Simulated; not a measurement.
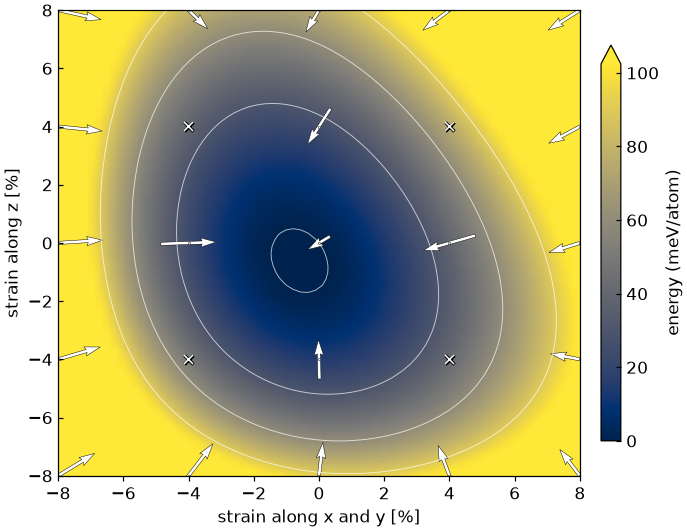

Energy landscape of BaO2 (I4/mmm, No. 139; 3 atoms in the cell). The cell is strained homogeneously, by one strain along x and y and another along z, with fractional coordinates fixed (x along [1 0 0], z along [0 0 1] of the conventional cell). The first coordinate is: strain along x and y; the second: strain along z. Grid: 5 × 5 points. At 4 points there is no value. Points are written as (first, second). Energies are in meV/atom, from the lowest grid point. The reference cell is the one listed in the database, not relaxed at this level. Theory: DFT PBEsol, scalar-relativistic, plane waves, PAW. Settings: cutoff 420 eV, k-mesh 10×10×10, gaussian smearing 0.05 eV, no spin polarisation.

The picture shows a smooth colour map with a few white contour lines, crosses at grid points without a value, dots at the grid points, arrows along the force (downhill), their lengths compressed, one colour for all values above the top of the scale. Between grid points the surface is interpolated. 

Q: What does the map say about the system?

A: The lowest grid point is at (0 %, 0 %). No other kind of well shows on this grid. The highest grid point, (−8 %, −8 %), lies 294 meV/atom above the lowest. Round the minimum the valley is somewhat tilted: raising strain along x and y shifts the best value of strain along z downwards (coupling k₁₂/√(k₁₁k₂₂) about 0.2). The gap on the k-mesh is 2.1 eV at the lowest point and runs from 1.4 to 2.7 eV over the map.

The values on the grid:

```
strain along z ↓, strain along x and y →   −8   −4   0    4    8
                                       8  187   82  77  135  231
                                       4  154    –  26    –  162
                                       0  150   24   0   39  115
                                      −4  188    –  15    –  106
                                      −8  294  143  94  107  158
```
